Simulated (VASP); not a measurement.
**PtS2: band-structure run (part 2 of 2)**

The same run, continued: PtS2 (3 atoms in the cell); Kohn-Sham DFT of a periodic cell, rSCAN, VASP PAW PBE potentials, recommended, no spin polarisation (VASP 6.6.1); cutoff 520 eV, 9×9×5 k-mesh, fermi-dirac of 0.05 eV. The structure derives from an entry of the Crystallography Open Database.

Geometry of the input (Å; fractional positions):
```
3.5432  0.0000  0.0000
-1.7716  3.0685  0.0000
0.0000  0.0000  5.0388
Pt 0.0000  0.0000  0.0000
S  0.6667  0.3333  0.7730
S  0.3333  0.6667  0.2270
```

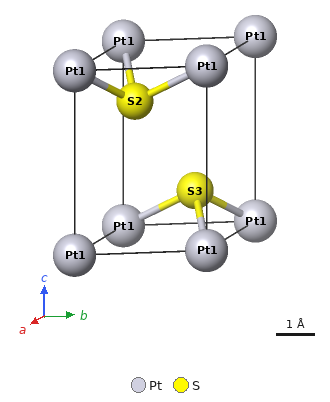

Figure 1. The input geometry (ball-and-stick view of the cell of the calculation, seen slightly off an axis; atoms are numbered from 1 in the order of the input).

## Parts of OUTCAR, continued
```
   k-points           NKPTS =     50   k-points in BZ     NKDIM =     50   number of bands    NBANDS=     15
   number of dos      NEDOS =    301   number of ions     NIONS =      3
   total plane-waves  NPLWV =  31360
   dimension x,y,z NGX =    28 NGY =   28 NGZ =   40
   dimension x,y,z NGXF=    56 NGYF=   56 NGZF=   80
   ions per type =               1   2
   NGX,Y,Z   is equivalent  to a cutoff of  13.14, 13.14, 13.20 a.u.
   NGXF,Y,Z  is equivalent  to a cutoff of  26.28, 26.28, 26.39 a.u.
 SYSTEM =  unknown system
   PREC   = accura    normal or accurate (medium, high low for compatibility)
   ISTART =      0    job   : 0-new  1-cont  2-samecut
   ICHARG =      2    charge: 1-file 2-atom 10-const
   ISPIN  =      1    spin polarized calculation?
   LNONCOLLINEAR =      F non collinear calculations
   LSORBIT =      F    spin-orbit coupling
   LASPH  =      T    aspherical Exc in radial PAW
   ENCUT  =  520.0 eV  38.22 Ry    6.18 a.u.   6.59  6.59  9.37*2*pi/ulx,y,z
   NELM   =     60;   NELMIN=  2; NELMDL= -5     # of ELM steps
   EDIFF  = 0.1E-06   stopping-criterion for ELM
   LREAL  =      F    real-space projection
   EDIFFG = 0.1E-05   stopping-criterion for IOM
   NSW    =      0    number of steps for IOM
   IBRION =     -1    ionic relax: 0-MD 1-quasi-New 2-CG
   NFREE  =      0    steps in history (QN), initial steepest desc. (CG)
   ISIF   =      2    stress and relaxation
   ISYM   =      2    0-nonsym 1-usesym 2-fastsym
   POTIM  = 0.5000    time-step for ionic-motion
   TEBEG  =    0.0;   TEEND  =   0.0 temperature during run
   PSTRESS=    0.0 pullay stress
   NELECT =      22.0000    total number of electrons
   NUPDOWN=      -1.0000    fix difference up-down
   EMIN   =  10.00;   EMAX   =-10.00  energy-range for DOS
   EFERMI =   0.00;   METHOD = LEGACY
   ISMEAR =    -1;   SIGMA  =   0.05  broadening in eV -4-tet -1-fermi 0-gaus
   EFERMI_NEDOS =   21; number of points for ismear=-14 and -15
   IALGO  =     38    algorithm
   IMIX   =      4    mixing-type and parameters
     AMIX     =   0.40;   BMIX     =  1.00
     AMIX_MAG =   1.60;   BMIX_MAG =  1.00
  volume/ion in A,a.u.               =      18.26       123.23
  Fermi-wavevector in a.u.,A,eV,Ry     =   1.207812  2.282434 19.848315  1.458810
  Thomas-Fermi vector in A             =   2.343439
   LORBIT       =      0    0 simple, 1 ext, 2 COOP (PROOUT), +10 PAW based schemes
   METAGGA = RSCAN    functional components
   LHFCALC =     F    Hartree Fock is set to
   AEXX    =    0.0000 exact exchange contribution
   IVDW    =     0    specifies the selected vdW correction
   LEPSILON=     F    determine dielectric tensor
   LRPA    =     F    only Hartree local field effects (RPA)
 non-spin polarized calculation
  energy-cutoff  :      520.00
  volume of cell :       54.78
 maximum number of plane-waves:      1507
 NGX is ok and might be reduce to    28
   NGX = 13   NGY = 13   NGZ = 19

 number of electron      22.0000001 magnetization

 Free energy of the ion-electron system (eV)
  ---------------------------------------------------
  ext. energy  EPLUGINS =         0.00000000
  ---------------------------------------------------
  free energy    TOTEN  =      -113.72879083 eV

  energy without entropy =     -113.72878985  energy(sigma->0) =     -113.72879034

 E-fermi :   7.0186     XC(G=0): -11.3084     alpha+bet :-12.0455

 val. band max:        6.4492817022   @ k =   0.0000   0.2222   0.2000
 cond. band min:       7.6276237573   @ k =   0.0000   0.3333   0.2000
 fundamental gap:      1.1783420551
 Fermi energy:         7.0185675518

 k-point     1 :       0.0000    0.0000    0.0000
  band No.  band energies     occupation
      1      -9.7395      2.00000
      2      -6.3848      2.00000
      3      -0.8414      2.00000
      4      -0.8414      2.00000
      5      -0.7125      2.00000
      6       2.2795      2.00000
      7       2.2795      2.00000
      8       4.5671      2.00000
      9       5.2628      2.00000
     10       5.2628      2.00000
     11       6.3651      2.00000
     12       9.0783      0.00000
     13       9.0783      0.00000
     14      11.7012      0.00000
     15      12.8259      0.00000

 k-point     2 :       0.1111   -0.0000    0.0000
  band No.  band energies     occupation
      1      -9.5680      2.00000
      2      -6.4975      2.00000
      3      -0.7227      2.00000
      4      -0.6994      2.00000
      5      -0.5386      2.00000
      6       2.0449      2.00000
      7       2.1503      2.00000
      8       4.0887      2.00000
      9       5.2282      2.00000
     10       5.2627      2.00000
     11       6.4302      1.99998
     12       8.4680      0.00000
     13       8.9575      0.00000
     14      12.4759      0.00000
     15      13.4035      0.00000

 k-point     3 :       0.2222    0.0000    0.0000
  band No.  band energies     occupation
      1      -9.0874      2.00000
      2      -6.7668      2.00000
      3      -0.4177      2.00000
      4      -0.4101      2.00000
      5      -0.0034      2.00000
      6       1.2999      2.00000
      7       1.9415      2.00000
      8       3.4041      2.00000
      9       4.9733      2.00000
     10       5.0031      2.00000
     11       6.0086      2.00000
     12       8.1210      0.00000
     13       8.9250      0.00000
     14      12.5772      0.00000
     15      14.4723      0.00000

 k-point     4 :       0.3333    0.0000    0.0000
  band No.  band energies     occupation
      1      -8.4176      2.00000
      2      -7.0642      2.00000
      3      -0.5542      2.00000
      4      -0.0989      2.00000
      5       0.7286      2.00000
      6       0.8332      2.00000
      7       1.9918      2.00000
      8       3.1046      2.00000
      9       4.2989      2.00000
     10       4.3240      2.00000
     11       5.0729      2.00000
     12       8.2806      0.00000
     13       9.1835      0.00000
     14      12.2069      0.00000
     15      14.5289      0.00000

 k-point     5 :       0.4444    0.0000    0.0000
  band No.  band energies     occupation
      1      -7.8091      2.00000
      2      -7.3196      2.00000
      3      -1.2393      2.00000
      4       0.0475      2.00000
      5       0.9566      2.00000
      6       1.7491      2.00000
      7       2.5167      2.00000
      8       3.0367      2.00000
      9       3.3766      2.00000
     10       3.5448      2.00000
     11       4.2123      2.00000
     12       8.3803      0.00000
     13       9.4394      0.00000
     14      12.3104      0.00000
     15      13.6619      0.00000

 [... the levels of 18 k-points are left out ...]

 k-point    24 :      -0.1111    0.3333    0.2000
  band No.  band energies     occupation
      1      -8.5960      2.00000
      2      -7.0373      2.00000
      3      -0.5664      2.00000
      4      -0.2766      2.00000
      5       0.5803      2.00000
      6       1.0227      2.00000
      7       1.7682      2.00000
      8       3.1648      2.00000
      9       4.5914      2.00000
     10       4.7969      2.00000
     11       6.1179      2.00000
     12       7.6789      0.00000
     13       8.5404      0.00000
     14      12.6023      0.00000
     15      14.5511      0.00000

 [... further k-points ...]

------------------------ aborting loop because EDIFF is reached ----------------------------------------

  FORCE on cell =-STRESS in cart. coord.  units (eV):
  Direction    XX          YY          ZZ          XY          YZ          ZX
  --------------------------------------------------------------------------------------
  -------------------------------------------------------------------------------------
  Total        3.0118507      3.0118507      3.0607732      0.0000000      0.0000000      0.0000000
  in kB       88.0835741     88.0835741     89.5143475      0.0000000      0.0000000      0.0000000
  external PRESSURE =      88.5604985 kB  Pullay stress =       0.0000000 kB

 VOLUME and BASIS-vectors are now :
 -----------------------------------------------------------------------------
  energy-cutoff  :      520.00
  volume of cell :       54.78
      direct lattice vectors                 reciprocal lattice vectors
     3.543200000  0.000000000  0.000000000     0.282230752  0.162946001  0.000000000
    -1.771600000  3.068501211  0.000000000     0.000000000  0.325892001  0.000000000
     0.000000000  0.000000000  5.038800000     0.000000000  0.000000000  0.198459951

 POSITION                                       TOTAL-FORCE (eV/Angst)
 -----------------------------------------------------------------------------------
      0.00000      0.00000      0.00000         0.000000      0.000000      0.000000
      1.77160      1.02283      3.89499        -0.000000      0.000000     -1.176126
     -0.00000      2.04567      1.14381         0.000000      0.000000      1.176126
 -----------------------------------------------------------------------------------
    total drift:                                0.000000     -0.000000      0.000000

  FREE ENERGIE OF THE ION-ELECTRON SYSTEM (eV)
  ---------------------------------------------------
  free  energy   TOTEN  =      -113.7287908324 eV

  energy  without entropy=     -113.7287898451  energy(sigma->0) =     -113.72879034
```

## CONTCAR
```
PtS2
   1.00000000000000
     3.5432000000000001    0.0000000000000000    0.0000000000000000
    -1.7716000000000001    3.0685012107000000    0.0000000000000000
     0.0000000000000000    0.0000000000000000    5.0388000000000002
  Pt              S
     1     2
Direct
     0.0000000000000000    0.0000000000000000    0.0000000000000000
     0.6666666667000030    0.3333333332999970    0.7730000000000032
     0.3333333332999970    0.6666666667000030    0.2269999999999968

  0.00000000E+00  0.00000000E+00  0.00000000E+00
  0.00000000E+00  0.00000000E+00  0.00000000E+00
  0.00000000E+00  0.00000000E+00  0.00000000E+00
```

## Results in brief

| quantity | value |
| --- | --- |
| outcome | converged |
| space group (tolerance 0.01 Å) | P-3m1 (164) |
| electrons treated | 22 |
| free energy | −113.7288 eV |
| Fermi energy of the self-consistent step | 7.019 eV |
| gap on the k-point mesh | 1.18 eV |
| gap on the band path | 1.16 eV |
| pressure | 8.86 GPa |
| largest force (length of the vector) | 1.176 eV/Å |
| hardware | 1 thread of Intel Xeon (Granite Rapids), 64 GiB of memory available, shared host |

## Notes

Spin–orbit coupling is left out, which matters for Pt. The cell is under a pressure of 8.9 GPa at this level, so it is not at its volume of zero pressure.
